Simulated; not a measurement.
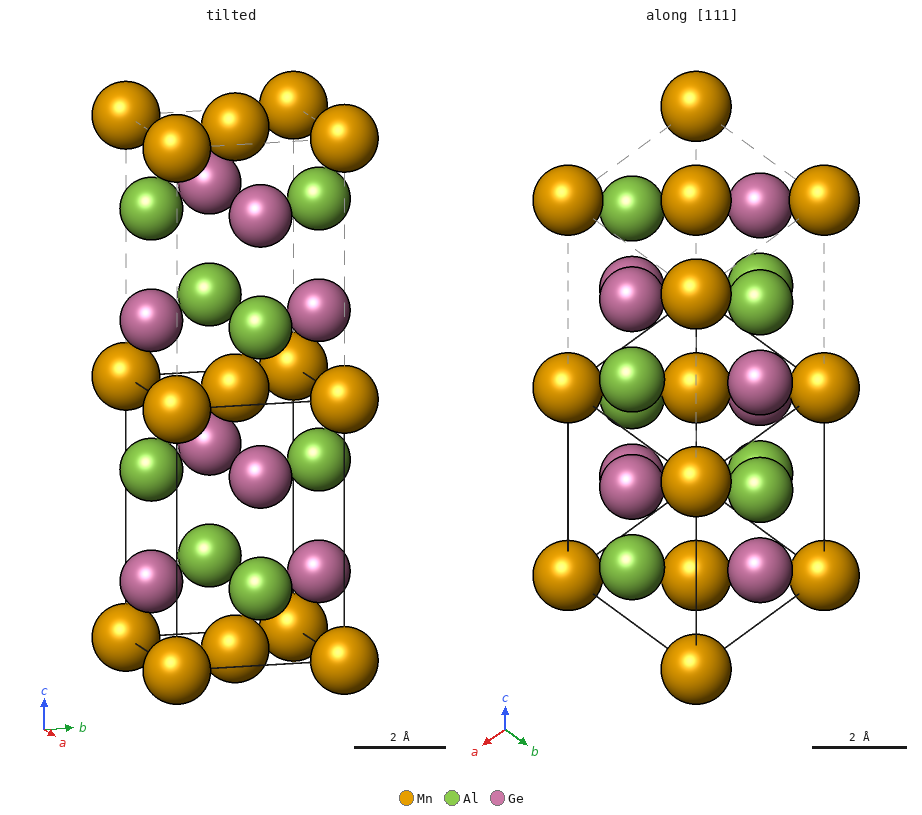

Drawn in the spheres-only manner and seen slightly off an axis and along [111]. Solid lines give the conventional unit cell, repeated here 1×1×2 times. Cell: a = 3.889 Å, b = 3.889 Å, c = 5.915 Å, α = 90.00°, β = 90.00°, γ = 90.00°.

What structure is drawn here?

Formula: MnAlGe. The symmetry is that of P4/nmm (No. 129), on a primitive tetragonal lattice. It belongs to the family called PbFCl type. Content of the cell: 2 Mn, 2 Al, 2 Ge (Z = 2). Mn is linked to four Al and four Ge in a distorted cubic arrangement (about 2.6 Å to Al, 2.5 Å to Ge). Around each Al lie five Ge and four Mn (about 2.5 to 2.8 Å to Ge, 2.6 Å to Mn). Each Ge has five Al and four Mn (about 2.5 to 2.8 Å to Al, 2.5 Å to Mn). Some metal-metal contacts may not be counted.

Provenance: a structure based on an entry of the Crystallography Open Database. The structure drawn was relaxed with DFT PBE, scalar-relativistic, plane waves, PAW.

A run of the PBE cell relaxation behind this (6 atoms in its input) took 6.4 min on one thread of Intel Xeon at 2.5 GHz (Skylake/Cascade Lake), with a peak memory of 0.74 GiB. The host was shared with other jobs. The program was a development build.
